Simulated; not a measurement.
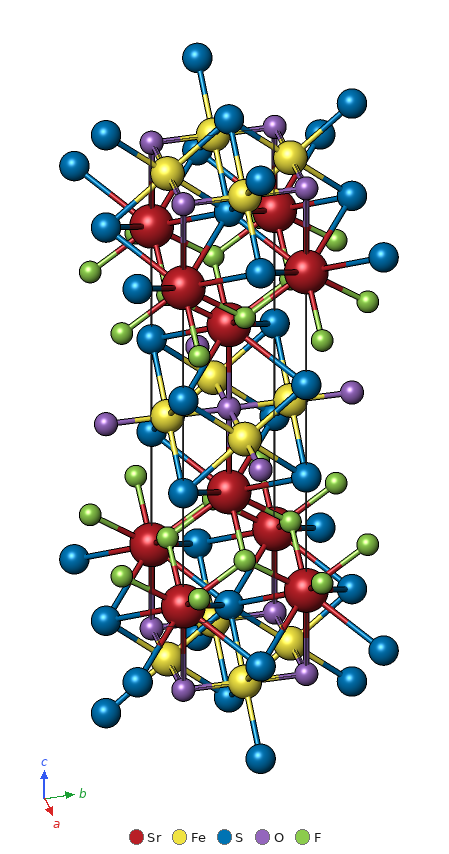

Ball-and-stick drawing of the structure, looking from a general direction. The lines enclose the conventional unit cell; boundary atoms appear with their images. A few atoms beyond the faces are included.

Cell dimensions are a = 4.118 Å, b = 4.118 Å, c = 18.187 Å, α = 90.00°, β = 90.00°, γ = 90.00°.

Counted as bonded: F–Sr up to 3.15 Å, Fe–O up to 2.57 Å, Fe–S up to 3.08 Å, O–Sr up to 3.39 Å, S–Sr up to 3.90 Å (cut-off distances).

The composition is Sr2Fe2S2OF2.

### Give the crystal system and centring.

Body-centred tetragonal.

### State the space group and its number.

I4/mmm (No. 139), with Sr on 4e, Fe on 4c, S on 4e, O on 2a and F on 4d.

### Which atoms are bonded to S?

Each S has four Sr and four Fe (about 3.2 Å to Sr, 2.7 Å to Fe).

### Describe the environment of the Sr atoms.

Each Sr has four S, four F and one O (about 3.2 Å to S, 2.5 Å to F, 3.1 Å to O).

### How do the bonded atoms link up through the crystal?

With all bonds counted the structure is a three-dimensional framework. Leaving out the bonds to Sr, what remains is Fe2S2O layers parallel to (001).

The structure comes from a measured structure from the Crystallography Open Database. Earlier steps of the study may have refined or changed the cell and positions. A calculation with the program used it as input.

Cost: the run behind this (9 atoms in its input) took 89 s (wall time) on 2 threads of Arm Neoverse V2, with a peak memory of 1.9 GiB. The command was `dft run input.yaml --threads 2 --pin off --max-ram 5120MiB --backend cpu --events-out ev --progress --plain --runs-dir out`. The host was shared, and the program was a development build.
